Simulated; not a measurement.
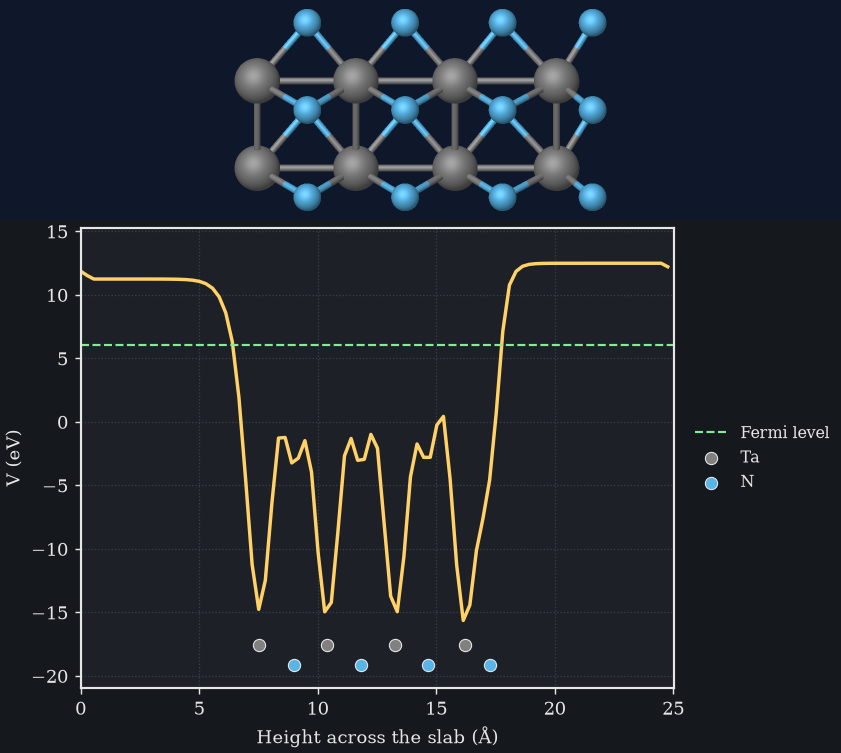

Plane-averaged electrostatic potential energy of an electron across the slab; circles at the bottom mark the heights of the atoms (positions after relaxation). The structure is drawn too. System: a (001) slab cut from TaN (P-6m2), ended by N above and Ta below, 8 atoms in the cell. DFT PBEsol, scalar-relativistic, plane waves, PAW, no spin polarisation, 12×12×1 k mesh, 420 eV cutoff, Gaussian smearing of 0.1 eV.

The work function is 6.43 eV at the right face and 5.19 eV at the left. The vacuum level is 1.24 eV higher at the right than at the left, so the slab carries a dipole along its normal; the ramp in the vacuum, at or near the edge of the plot, is the dipole correction that keeps each side flat. The outermost atoms are 9.7 Å apart, which leaves 15.3 Å of vacuum in a cell 25.0 Å high.

Spin-orbit coupling is left out, which matters for Ta.

Time and hardware: the PBEsol relaxation behind this (8 atoms in its input) took 2.2 min of wall time on one thread (processor not recorded). Command: `dft run input.yaml --threads 1 --pin off --max-ram 3072MiB --backend cpu --events-out ev --progress --plain --runs-dir out`. The program was a development build.
